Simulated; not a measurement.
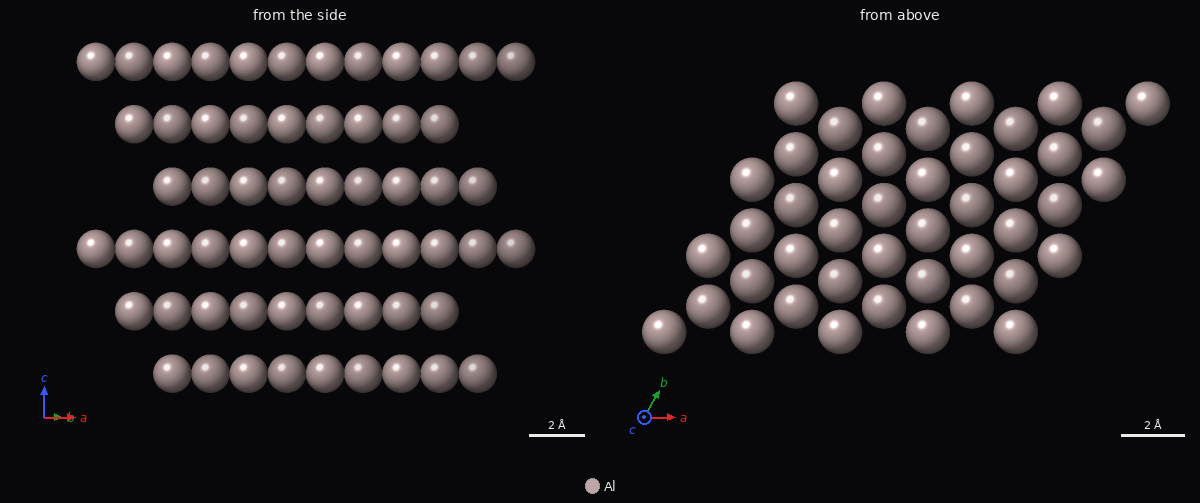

A spheres-only picture of a periodic slab, seen from the side and from above. The surface normal points up in side views; the vacuum is left out. 4×3 cells are drawn in the plane, with atoms at the edges repeated.

The cell holds 6 Al.

**What is the thickness of the slab?**

About 11 Å from the lowest to the highest atom.

**What layers make up the slab, from top to bottom?**

Six planes: Al / Al / Al / Al / Al / Al.

It derives from a structure as deposited in the Crystallography Open Database. The crystal was then opened or pressed together across a cut. An electronic-structure calculation with the program was run on it.

The PBE+D3(BJ) single point behind this (6 atoms in its input) needed 8.1 s on 2 threads of Intel Xeon 6975P-C (Granite Rapids), with a peak memory of 0.78 GiB. The host was shared, and the program was a development build.
